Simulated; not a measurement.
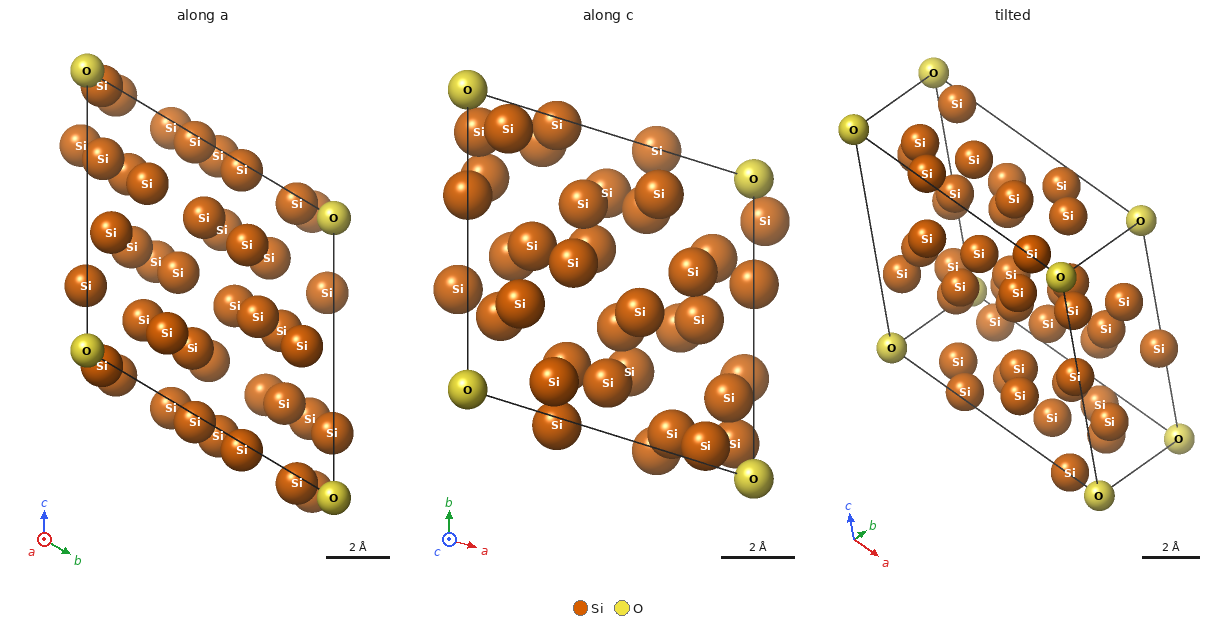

View along the a axis, along the c axis and slightly off an axis, drawn as a spheres-only model. One simulation cell is framed, with atoms on its boundary repeated. Cell: a = 9.220 Å, b = 9.220 Å, c = 9.992 Å, α = 116.09°, β = 116.09°, γ = 92.69°.

What structure is drawn here?

The solid is Si32O. Symmetry: P1 (translations only). Atoms per cell: 33 (32 Si, 1 O). The O atoms are each bonded to two Si at about 1.6 Å.

The model was built from a structure listed in the Materials Project, repeated into a supercell with a point defect put in. Later steps of the study changed the cell or its atoms. The atoms were relaxed in a fixed cell with the program, DFT PBE, scalar-relativistic, plane waves, PAW.

Cost: a run of the PBE relaxation behind this (33 atoms in its input) took 87 s of wall time on 4 threads of Intel Xeon Platinum 8488C (Sapphire Rapids), with a peak memory of 1.6 GiB. The host was shared with other jobs. The program was a development build.
